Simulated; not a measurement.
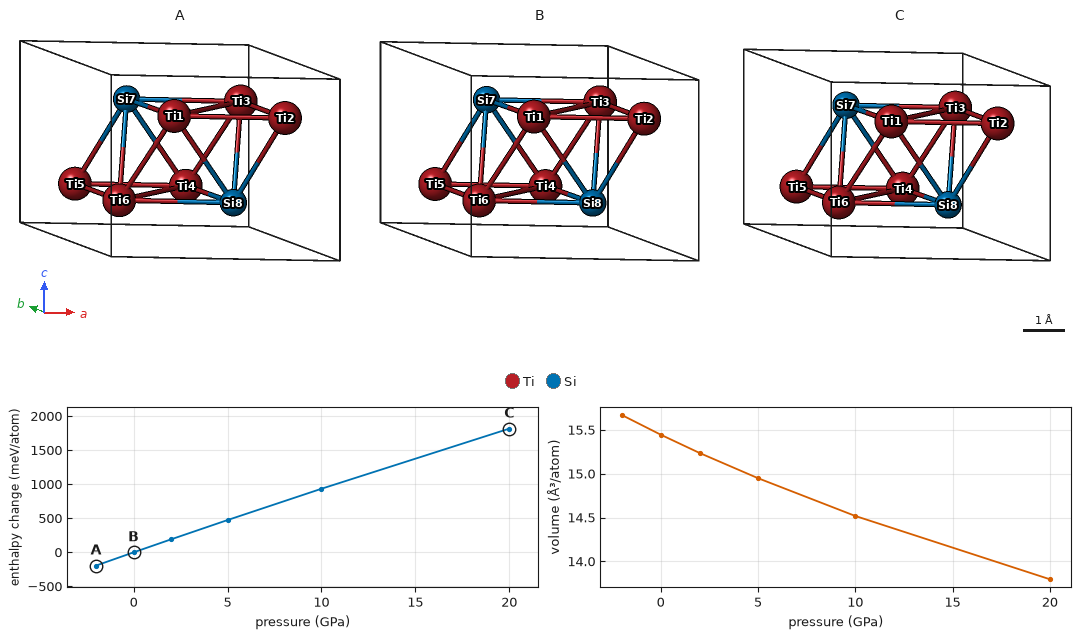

Members of a series of calculations on a crystal of Ti₃Si (set up in P6_3/mmc), marked on the first curve. The picture is a ball-and-stick view of the cell of the calculation, seen slightly off an axis.

These are results of DFT r2SCAN, scalar-relativistic, plane waves, PAW, not measurements. Set-up: plane-wave cutoff 500 eV; k-point mesh 6 × 6 × 8; occupations gaussian; smearing width 0.1 eV; no spin polarisation.

**Describe the series.**

The structure is relaxed at several pressures. A (pressure −2.0 GPa): enthalpy change −194 meV/atom, volume 15.67 Å³ per atom. B (pressure 0.0 GPa): enthalpy change 0.0 meV/atom, volume 15.45 Å³ per atom. C (pressure 20.0 GPa): enthalpy change 1817 meV/atom, volume 13.80 Å³ per atom. The rest compares A with C. The volume changes by −12.0 %, with a = b 5.656 → 5.414 Å (−4.3 %), c 4.525 → 4.348 Å (−3.9 %). Near-neighbour distances before and after: Ti–Ti 2.916 → 2.788 Å, Si–Ti 2.828 → 2.707 Å, Ti–Ti 2.820 → 2.705 Å.

Run times: 6 of the runs behind this (inputs of 8 atoms) took 39 to 49 s of wall time each (median 47 s), on 2 threads of Intel Xeon Platinum 8259CL (Skylake/Cascade Lake). Of these: r2SCAN cell relaxation, 46 s. The hosts were shared with other jobs. The program was a development build.
